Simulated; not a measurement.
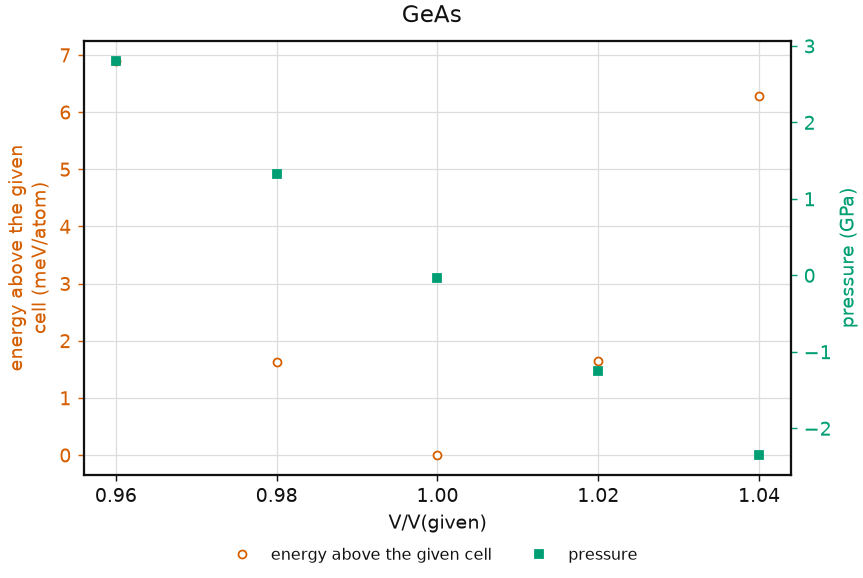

The picture above shows the energy above the given cell and pressure against V/V(given) for GeAs, space group I4mm (No. 107).

Cell as given: a = 3.979 Å, b = 3.979 Å, c = 3.979 Å, α = 124.22°, β = 124.22°, γ = 82.83°; 2 atoms.

Calculation: plane-wave density functional theory, PAW datasets, Gaussian smearing 0.05 eV: equation of state, the given zero-pressure cell scaled in volume with shape and atoms relaxed (as far as symmetry leaves them free). Level: BLYP with D3(BJ), no spin polarisation. The state reached is without moments.

```
                setting   value
exact exchange fraction       0
          fraction rule   fixed
     exchange screening   0 1/Å
            wave cutoff  420 eV
                 k mesh   8×8×8
```

V(given) is 20.67 Å³/atom.

The numbers behind the figure:

```
V/V(given)  energy above the given cell (meV/atom)  pressure (GPa)
      0.96                                    6.89            2.80
      0.98                                    1.62            1.32
      1.00                                    0.00           -0.04
      1.02                                    1.64           -1.25
      1.04                                    6.28           -2.35
```

Cost: 5 of the runs behind this (inputs of 2 atoms) took 5 to 6.2 s of wall time each (median 5.9 s), on 4 threads of Arm Neoverse V2. Launch command: `dft run input.yaml --threads 4 --pin off --max-ram 8192MiB --backend cpu --events-out ev --progress --plain --runs-dir out`. The hosts were shared, and the program was a development build.
